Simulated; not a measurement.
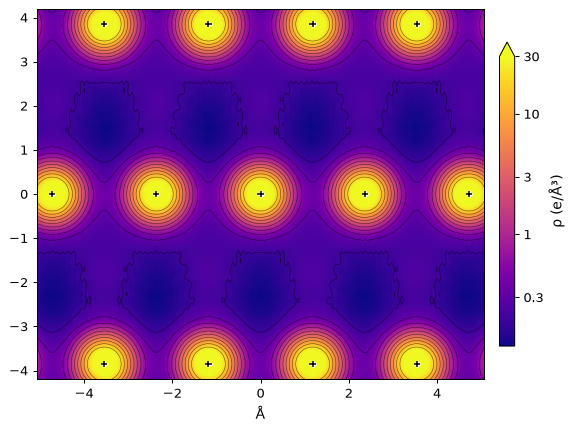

The valence charge density (pseudo) on a plane through atoms (crosses mark nuclei in the plane).

The calculation used an electronic-structure code, DFT PBEsol, scalar-relativistic, plane waves, PAW.

Candidates:
A. Al, a = 2.67 Å, b = 2.67 Å, c = 4.87 Å, α = 90.00°, β = 90.00°, γ = 120.00°. Space group P6₃/mmc; a structure from a database of computed crystals, not necessarily the ambient phase; changed on purpose from its base cell (strain -0.0500 x Voigt [1, 1, 0, 0, 0, 0], atoms carried along); computed pressure about 9 GPa in this cell.
B. Cu, a = 2.36 Å, b = 7.70 Å, c = 2.64 Å, α = 90.00°, β = 90.00°, γ = 90.00°. Space group Cmcm; a cell that goes back to a database of computed crystals (as listed there, or changed since), not necessarily the ambient phase; computed without spin polarisation.

**Which candidate gave the map?**

Candidate B: Cu on the (001) plane of the conventional cell, which holds Cu. Cu–Cu (2.36 Å): ρ is about 0.36 e/Å³ halfway.

Run times: of two timed runs behind this (PBEsol single point; inputs of 2 atoms), the shorter needed 7.4 s of wall time and the longer 82 s, on one thread of Intel Xeon Platinum 8259CL (Skylake/Cascade Lake) or Intel Xeon at 2.5 GHz (Skylake/Cascade Lake). The hosts were shared with other jobs. The program was a development build.
